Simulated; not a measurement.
The calculation's input:

```
crystal:
  lattice:
    - [0.0, 2.8871421494, 2.8871421494]
    - [2.8871421494, 0.0, 2.8871421494]
    - [2.8871421494, 2.8871421494, 0.0]
  atoms:
    - { symbol: Al, position: [0.0, 0.0, 0.0], spin: -0.09 }
    - { symbol: Fe, position: [0.5, 0.5, 0.5], spin: 2.41 }
    - { symbol: Fe, position: [0.25, 0.25, 0.25], spin: 1.92 }
    - { symbol: Fe, position: [0.75, 0.75, 0.75], spin: 1.92 }
magnetization:
  spin_polarized: true
basis:
  ecutwfc: 420
  fft_grid_basis: typed
kpoints:
  mp_grid: { grid: [10, 10, 10] }
hamiltonian:
  xc: pbe
  pseudopotentials: { kind: paw }
scf:
  occupations: { method: gaussian, width: 0.05 }
  n_extra_bands: 11
output:
  forces: true
  stress: false
  eigenvalues: true
  bader: false
  write_density: false
  volumetric_format: npy
  populations: true
  band_densities:
    - { e_range: [-0.25, 0.25] }
    - { e_range: [-1.2, 0.0] }
    - { e_range: [0.0, 1.2] }
    - { e_range: [-9.52, -6.33] }
    - { e_range: [-6.33, -3.17] }
  dos:
    e_range: [-30, 8]
    de: 0.02
    method: { smearing: { sigma: 0.03, scheme: gaussian } }
    projected: { site_lists: { Al: [Al], Fe: [Fe] } }
checkpoint:
  read: start.run
  write: ck
  compress: false
  write_wavefunctions: false
  write_every: 100000
```

Run with:

```sh
dft run input.yaml --threads 2 --pin off --max-ram 4096MiB --backend cpu --events-out ev --progress --plain --runs-dir out
```

The picture shows the conventional cell (a = 5.77 Å, b = 5.77 Å, c = 5.77 Å, α = 90.00°, β = 90.00°, γ = 90.00°).

Space group Fm-3m; the calculation finds a residual pressure of about −3 GPa at this fixed cell; spin-polarised. Net moment 5.9 μB in the 4-atom cell of the calculation; other magnetic orders weren't tried. The cell comes from a database of computed structures, not from a measurement.

Method: DFT PBE, scalar-relativistic, plane waves, PAW.

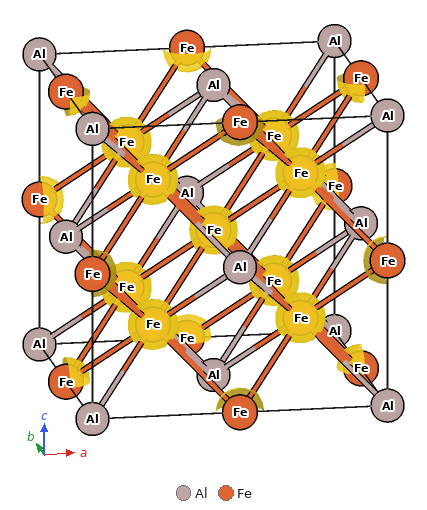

AlFe$_{3}$. Density of the Kohn–Sham states from −1.2 to 0.0 eV about the Fermi level (the filled states just under the Fermi level), scaled to one electron a cell: yellow surface at 0.15 1/Å³, in the conventional cell seen slightly off an axis.

In a PAW calculation such maps are meaningful between the atoms, not at the nuclei.

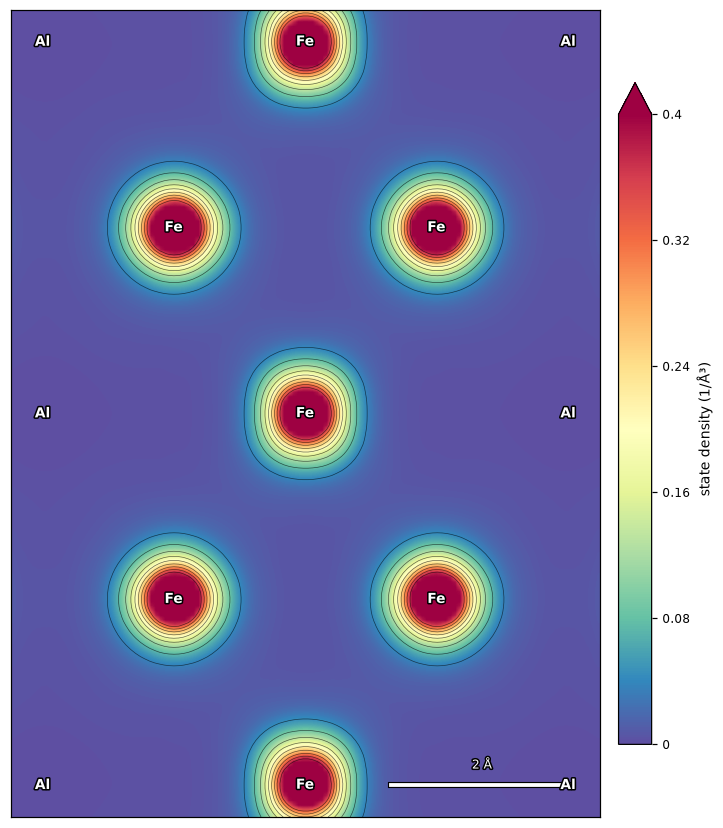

The same field as a map on the (101) plane of the conventional cell.

Describe these states.

Answer. Projected on a minimal set of atomic orbitals (Löwdin), they are Fe 3d (95 %).
In space (atomic cells sized by Bader volumes) the density divides as Fe over 95 % and Al little.
Its net spin polarisation is +4 % (up less down).
Little of the density lies between the atoms' surroundings.

Of two timed runs behind this (inputs of 4 atoms), the shorter took 8.6 s of wall time and the longer 43 s, on 2 threads of Arm Neoverse N1. The hosts were shared with other jobs. The program was a development build.
